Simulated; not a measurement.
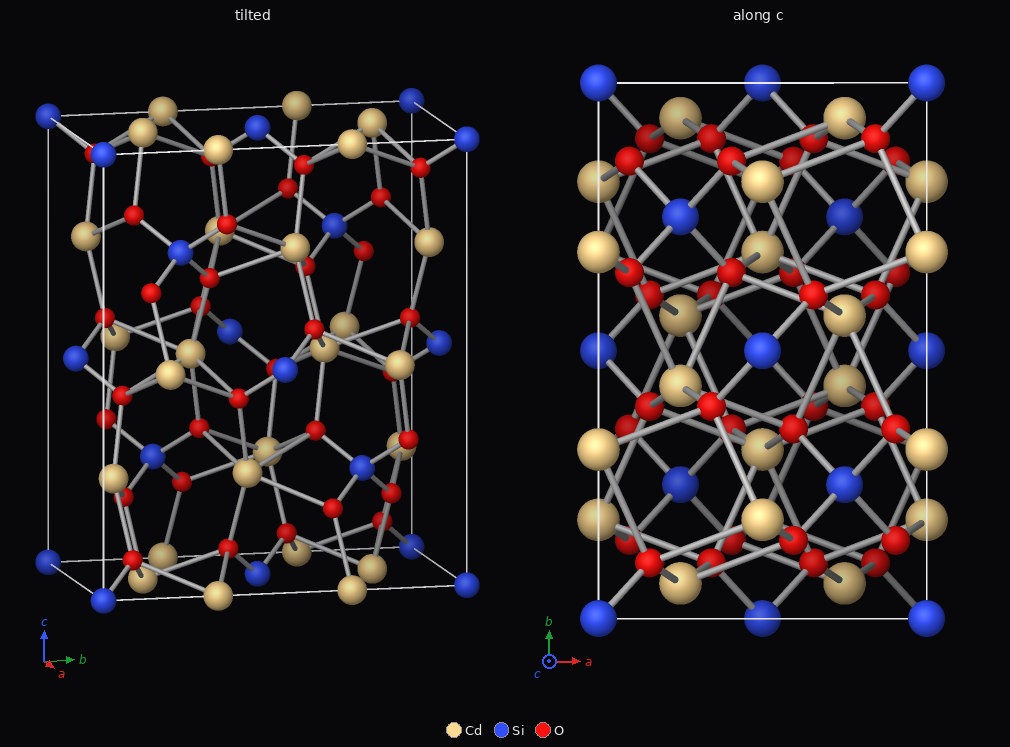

The figure gives a ball-and-stick picture of the atoms, viewed slightly off an axis and along the c axis. The wireframe shows the conventional unit cell.

Cd2SiO4, space group Fddd (No. 70), a = 6.013 Å, b = 9.815 Å, c = 11.870 Å, α = 90.00°, β = 90.00°, γ = 90.00°. It derives from a structure listed in the Materials Project. Earlier steps of the study may have refined or changed the cell and positions. The program was used for an electronic-structure calculation on it.

This one geometry was computed with an electronic-structure code (DFT, plane waves, PAW) at five levels of theory: HSE06, PBE with spin-orbit coupling, PBE0, PBE and r2SCAN. It was relaxed beforehand with r2SCAN.

**Which level gives the highest pressure at this volume, and what does that say about its equilibrium volume?**

Highest: PBE with spin-orbit coupling (5.6 GPa) and PBE (5.6 GPa), which points to the largest equilibrium volume. Lowest, with the smallest volume: HSE06 (0.3 GPa), PBE0 (0.1 GPa) and r2SCAN (0.0 GPa). Levels within 0.5 GPa of each other can't be told apart.

**How does the band gap change with the level of theory?**

PBE with spin-orbit coupling: a gap of 1.66 eV, indirect; PBE: a gap of 1.66 eV, indirect; r2SCAN: a gap of 2.18 eV, indirect; HSE06: a gap of 3.21 eV, indirect; PBE0: a gap of 3.93 eV, indirect.

**Collect the results in a table.**

| level | cutoff (eV) | k-mesh of the run's cell | gap (eV) | pressure (GPa) |
| --- | --- | --- | --- | --- |
| HSE06 | 420 | 4×4×4 | 3.21 | 0.3 |
| PBE with spin-orbit coupling | 420 | 6×6×6 | 1.66 | 5.6 |
| PBE0 | 420 | 4×4×4 | 3.93 | 0.1 |
| PBE | 420 | 6×6×6 | 1.66 | 5.6 |
| r2SCAN | 500 | 6×6×6 | 2.18 | 0.0 |

Gaps are taken on the k-mesh, the band path or extra points of each run.

Timing: 5 timed runs behind this (inputs of 14 atoms) took 9.9 s to 4.3 min of wall time each (median 31 s), on one NVIDIA H100 GPU, with 2 threads of AMD EPYC 7R13 (Zen 3). For example: PBE band structure, 9.9 s; r2SCAN single point, 20 s; HSE06 single point, 2.1 min; PBE0 single point, 4.3 min. This isn't a like-for-like benchmark. The hosts were shared with other jobs. The program was a development build.
